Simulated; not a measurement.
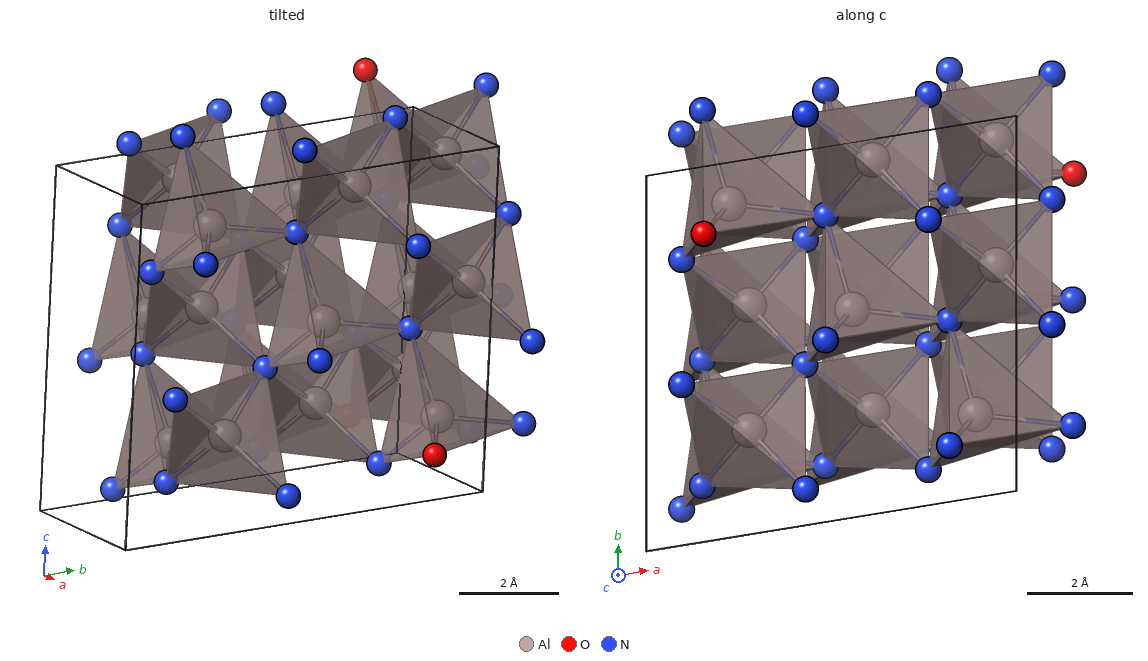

Polyhedral drawing of the structure, looking slightly off an axis and along the c axis. Thin lines show the simulation cell, with boundary atoms drawn in all their periodic places. A few atoms beyond the faces are included.

What can be read from this drawing?

- The solid is Al18N17O.
- The symmetry is that of R3m (No. 160), on a rhombohedral (trigonal R) lattice.
- The cell has 36 atoms, namely 18 Al, 17 N, 1 O.
- O bonds to four Al in a tetrahedral arrangement at about 1.9 Å. N is linked to four Al in a tetrahedral arrangement at about 1.9 Å.
- By contacts within bonding range, the coordination numbers are Al 4.
- The bonds build a three-dimensional framework.

The model was built from a structure listed in the Materials Project, repeated into a supercell with a point defect put in. The atoms were relaxed in a fixed cell with DFT PBEsol, scalar-relativistic, plane waves, PAW.

Cost: the PBEsol relaxation behind this (36 atoms in its input) needed 26 s of wall time on 8 threads of Arm Neoverse V1, with a peak memory of 1.1 GiB. The host was shared, and the program was a development build.
